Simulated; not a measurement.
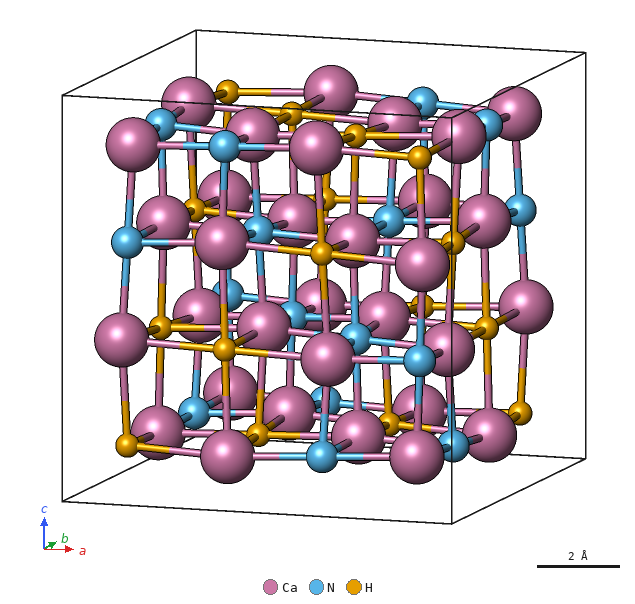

Crystal structure, ball-and-stick style, seen slightly off an axis. Thin lines show the conventional unit cell, with boundary atoms drawn in all their periodic places. Cell: a = 10.09 Å, b = 10.09 Å, c = 10.09 Å, α = 90.00°, β = 90.00°, γ = 90.00°.

The model is a measured structure from the Crystallography Open Database, scaled to 98.7 % of the listed volume; its atoms and cell weren't optimised. A calculation with the program used it as input.

Q: Describe the crystal.

A: The solid is Ca2HN. Space group: Fd-3m (No. 227). Lattice: face-centred cubic. With Z = 16, the cell contains 32 Ca, 16 H, 16 N. The Ca atoms are each bonded to three N and three H in a distorted octahedral arrangement (about 2.4 Å to N, 2.6 Å to H). N bonds to six Ca in a distorted octahedral arrangement at about 2.4 Å. H is coordinated by six Ca in a distorted octahedral arrangement at about 2.6 Å. The bonds build a three-dimensional framework.

Run with DFT, PAW plane waves, r2SCAN and these settings: a 500 eV plane-wave basis, k-points about 0.22 Å⁻¹ apart, cold smearing of 0.03 eV, no spin polarisation.

Q: What does the calculation say: metal or gapped?

A: A semiconductor at this level, with a gap of 1.80 eV on the k-mesh.

Q: Give the Bader charge of each element.

A: Ca +1.41 e; H -0.81 e; N -2.01 e.

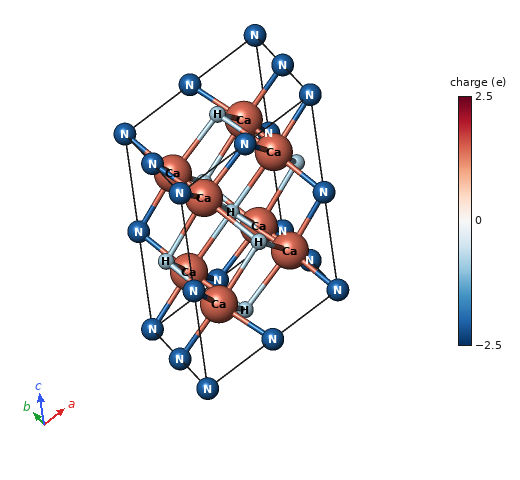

The atoms coloured by those charges. The run's cell of 16 atoms is drawn, so axes and origin can differ from the first picture.

Q: Is this the optimised geometry for these settings?

A: No. The largest force is 0.36 eV/Å, on Ca. The pressure is -1.3 GPa, so the cell would contract.

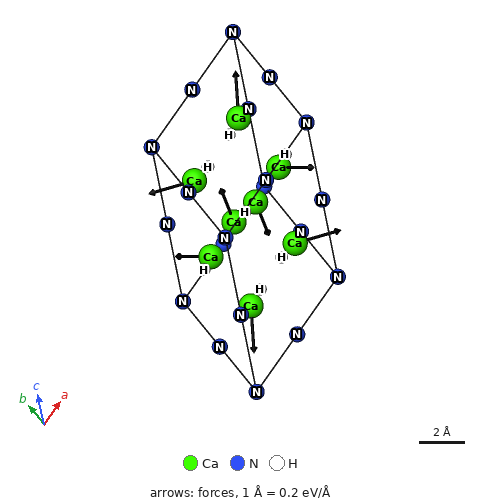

The forces as arrows. The run's cell of 16 atoms is drawn, so axes and origin can differ from the first picture.

The run behind this (16 atoms in its input) needed 76 s (wall time) on one thread (processor not recorded). The program was a development build.
